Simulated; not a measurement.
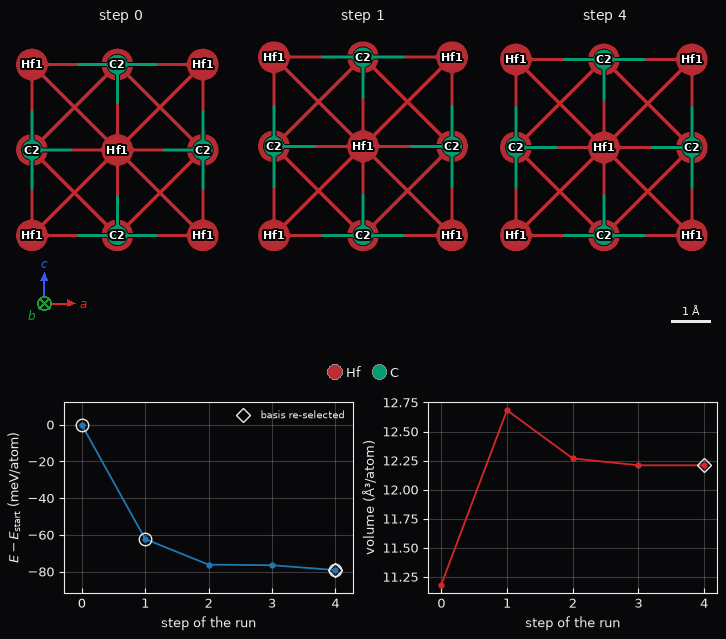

Frames of a relaxation of solid HfC (a generated structure, set up in Fm-3m) (coarse preliminary run), marked on the history of the run. Style: ball-and-stick. Shown: the conventional cell (4 times the calculation's cell), along the b axis. Lengths and directions refer to the drawn axes.

Case: Ti → Hf on all its sites, cell and atoms relaxed.

All numbers below come from DFT PBEsol, scalar-relativistic, plane waves, PAW. (plane-wave cutoff 420 eV; k-point mesh 8 × 8 × 8; occupations gaussian; smearing width 0.1 eV; no spin polarisation; cell and atoms relaxed; force threshold 0.05 eV/Å; at most 60 steps)

Q: What happens along the run?

A: The atoms keep their places relative to the cell (all moves are under 0.005 Å). The volume changes by +9.2 %, with a = b = c 4.473 → 4.605 Å (+3.0 %). Some distances before and after: Hf1–Hf1 3.163 → 3.257 Å, Hf1–C2 2.236 → 2.303 Å. The space group stays Fm-3m (No. 225). After 3 accepted moves (4 points after the start) the energy has fallen by 79.1 meV per atom. All forces vanish by symmetry, so only the cell relaxes. Pressure: 26.25 GPa at the start and 0.27 GPa at the end. The SCF was repeated once at an unchanged geometry on a basis and grid sized afresh for the cell, which shifted the energy by 2.6 meV per atom at most. Cost: 3.2 s on 1 thread of Intel(R) Xeon(R) 6975P-C (Granite Rapids) (shared host), peak memory 0.35 GiB. Energy changes below include the shifts from bases selected anew. From step 0 to 1: volume +13.4 %, energy −62.3 meV per atom. From step 1 to 4: volume −3.7 %, energy −16.9 meV per atom.

| step | E − E(0), meV/atom | pressure, GPa | volume, Å³/atom | note |
| --- | --- | --- | --- | --- |
| 0 | 0.00 | 26.25 | 11.184 |  |
| 1 | -62.26 | -8.85 | 12.683 |  |
| 2 | -76.19 | -1.14 | 12.269 |  |
| 3 | -76.50 | 0.06 | 12.210 |  |
| 4 | -79.14 | 0.27 | 12.210 | same geometry, new basis |
